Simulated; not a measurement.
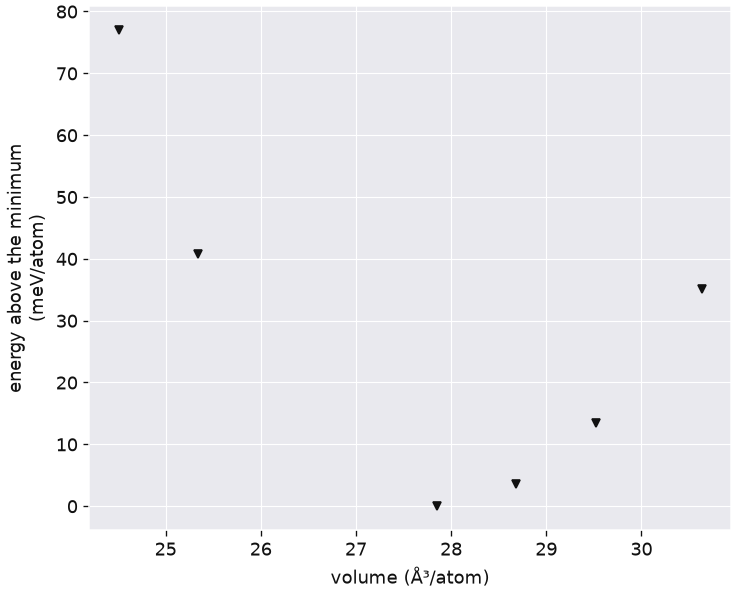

The plot gives the computed energy above the minimum against volume for Cd₂SeS, space group P3m1 (No. 156).

Starting cell:
```xyz
4
Lattice="4.2875 0.0000 0.0000 -2.1438 3.7131 0.0000 0.0000 0.0000 6.9969" Properties=species:S:1:pos:R:3 pbc="T T T"
Cd    0.0000    0.0000    3.4228
Cd    0.0000    2.4754    0.0733
Se    0.0000    2.4754    4.3825
S     0.0000    0.0000    0.8536
```

Method: third-order Birch-Murnaghan fit to density functional energies at scaled volumes of the given relaxed cell, shape and atoms relaxed at each volume (as far as symmetry leaves them free); energies count from the fitted minimum; plane waves with PAW datasets, Γ-centred k mesh. Level: PBE, no spin polarisation.

wave cutoff 420 eV; k mesh 6×6×4; occupations Gaussian; smearing width 0.02 eV.

The points at volume 26.177 Å³/atom and 27.012 Å³/atom are left out of the plot. What values does the calculation give there?

```
volume (Å³/atom)  energy above the minimum (meV/atom)
          26.177                                 17.0
          27.012                                  4.0
```

Caveats: a crossing between the sampled k points may be missed; coarse k mesh.

Wall times with 4 atoms in the input, where recorded: PBE fixed-volume relaxation (7 runs), 14 to 19 s each; PBE cell relaxation, 21 s. They ran on one thread of Intel Xeon 6975P-C (Granite Rapids). The times give a sense of scale, and aren't a controlled comparison. The hosts were shared with other jobs. The program was a development build.
